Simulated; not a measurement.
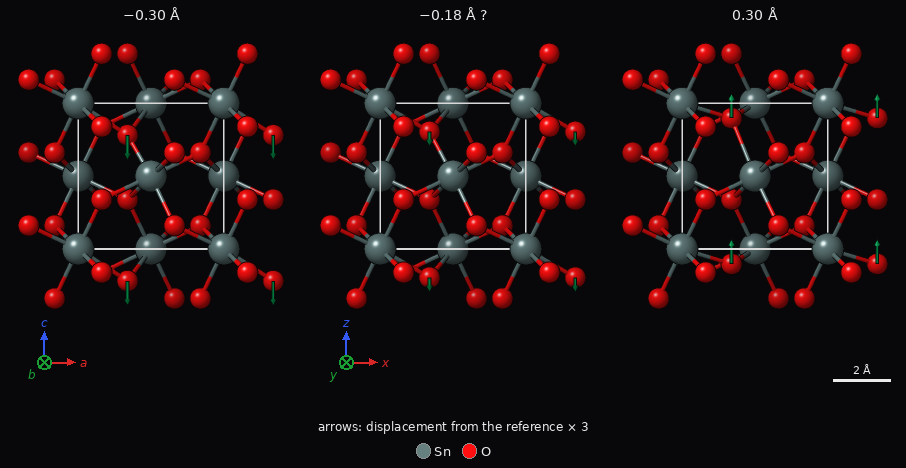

Solid SnO2 (Pa-3): an O atom (one in each cell of 12 atoms) is moved along Cartesian [0 0 1], all else fixed. A ball-and-stick model of the cell of the calculation, seen along the b axis. Green arrows: displacements from the reference.

Theory: DFT PBE, scalar-relativistic, plane waves, PAW. Settings: plane-wave cutoff 420 eV; k-point mesh 8 × 8 × 8; occupations gaussian; smearing width 0.05 eV; no spin polarisation. Energies (free energies at the smearing named) are counted from the relaxed crystal.

```tsv
displacement (Å)	E − E(ref) (meV/cell)
−0.30	667
−0.24	408
−0.18	?
−0.12	94
−0.06	22
0.00	0
0.12	80
0.18	175
0.24	300
0.30	455
```

### Estimate the missing energy from the other rows, and compare with the calculation.

A straight line between the two neighbours gives 251 meV/cell. A cubic through the four nearest rows (−0.30, −0.24, −0.12, −0.06) gives, with Lagrange weights, (−0.1667)(667) + (0.6667)(408) + (0.6667)(94) + (−0.1667)(22) = 220 meV/cell. The calculation gives 220 meV/cell, so the cubic is right to the digits shown and the straight line 31 meV/cell too high, as the curve bends upwards here.

The whole profile:

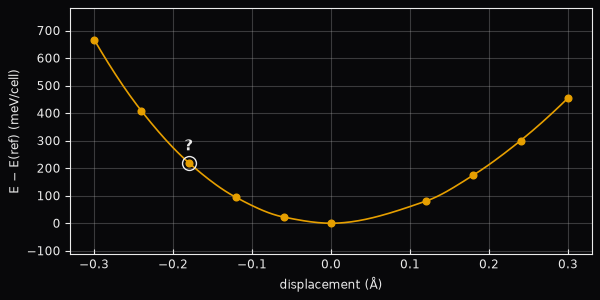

Cost: 10 of the runs behind this (PBE single point; inputs of 12 atoms) needed 12 to 96 s of wall time each (median 94 s), on 4 threads of Intel Xeon at 2.5 GHz (Skylake/Cascade Lake). Launch command: `dft run input.yaml --threads 4 --pin off --max-ram 9216MiB --backend cpu --events-out ev --progress --plain --runs-dir out`. The hosts were shared, and the program was a development build.
